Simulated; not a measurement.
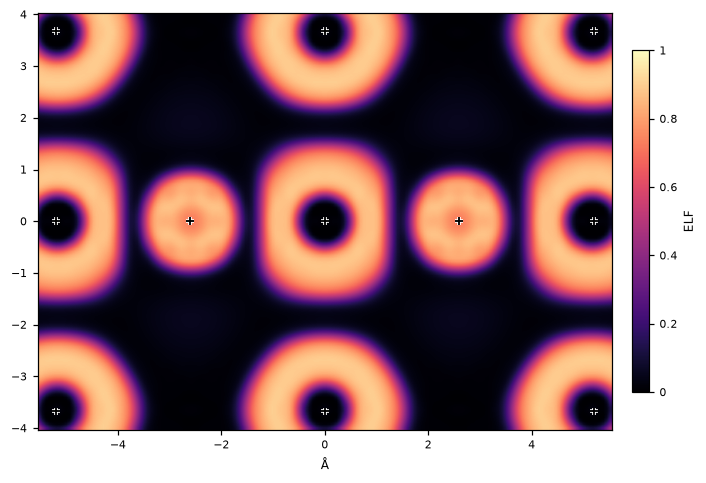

The ELF on a plane through atoms (crosses mark nuclei in the plane).

The calculation used DFT r2SCAN, scalar-relativistic, plane waves, PAW.

Candidates:
A. CsCaBr3, a = 5.20 Å, b = 5.20 Å, c = 5.20 Å, α = 90.00°, β = 90.00°, γ = 90.00°. Space group Pm-3m; a structure from a database of computed crystals, not necessarily the ambient phase; computed pressure about 12 GPa in this cell.
B. MgBr2, a = 3.85 Å, b = 3.85 Å, c = 6.52 Å, α = 90.00°, β = 90.00°, γ = 120.00°. Space group P-3m1.

Question: Which candidate gave the map?

Answer: Candidate A: CsCaBr3 on the (101) plane of the conventional cell, which holds Cs, Ca and Br. Ca–Br (2.60 Å): the ELF is about 0.30 at the midpoint; an ionic contact with no shared pair. Cs–Br (3.68 Å): the ELF is about 0.05 at the midpoint: a closed-shell, largely ionic contact.

Run times: of two timed runs behind this (inputs of 3 to 5 atoms), the shorter needed 31 s of wall time and the longer 60 s, on one thread of Arm Neoverse N1 or Arm Neoverse V2. For example: r2SCAN single point, 60 s. The hosts were shared, so the times are rough. The program was a development build.
